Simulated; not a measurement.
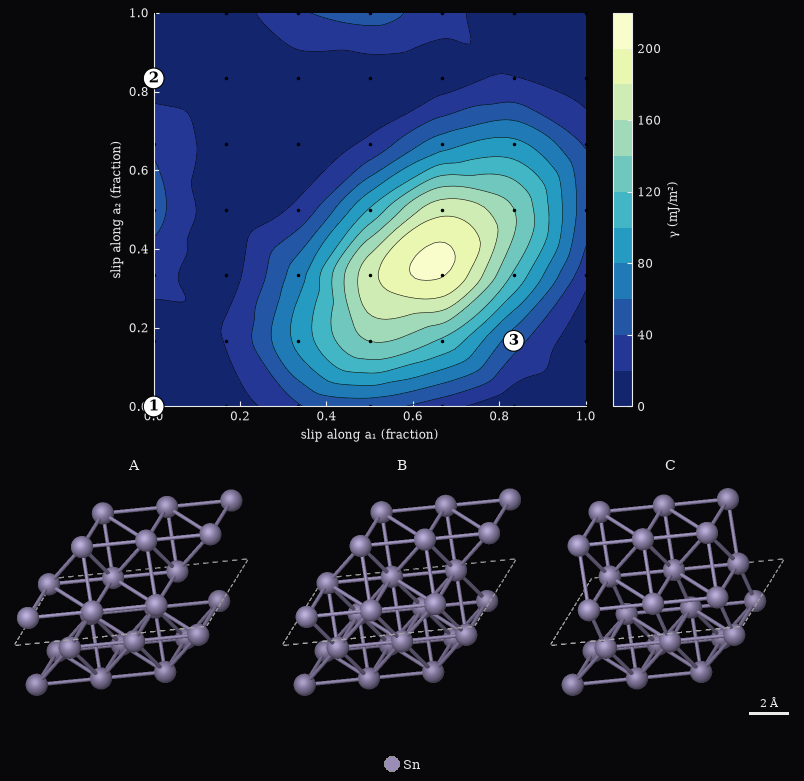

Crystalline Sn (Immm): the crystal above a cut along the (0 1 1) plane of the conventional cell (between a plane of Sn below and one of Sn above, 2.83 Å apart) is slid rigidly over the whole in-plane cell (a gamma surface). One cut stands in each cell, which starts 11.3 Å high; nothing is relaxed, and the dashed outline marks the cut. The map is interpolated between the computed points (dots). The frames are shuffled; each belongs to one numbered point. A ball-and-stick model of the layers on both sides of the cut, seen obliquely from above.

The calculation used DFT LDA, scalar-relativistic, plane waves, PAW. Settings: plane-wave cutoff 420 eV; k-point mesh 16 × 16 × 4; occupations gaussian; smearing width 0.15 eV; no spin polarisation. Energies (free energies at the smearing named) are counted from the cell as listed in its source, which wasn't relaxed.

Question: Which frame belongs to which numbered point?

Answer: Point 1 is frame B, at (0.000, 0.000) and 0.0 mJ/m²; 2 is frame A, at (0.000, 0.833) and 9.9 mJ/m²; 3 is frame C, at (0.833, 0.167) and 49.3 mJ/m². The corners are the perfect crystal. The highest computed fault energy is 201.3 mJ/m² at (0.67, 0.33), and the lowest away from the corners 3.0 mJ/m² at (0.00, 0.17). Relaxation across the fault would lower these values.

Cost: 21 of the runs behind this (LDA single point; inputs of 4 atoms) took 29 to 67 s of wall time each (median 48 s), on 2 threads of Intel Xeon at 2.7 GHz. Launch command: `dft run input.yaml --threads 2 --pin off --max-ram 5120MiB --backend cpu --events-out ev --progress --plain --runs-dir out`. The hosts were shared with other jobs. The program was a development build.
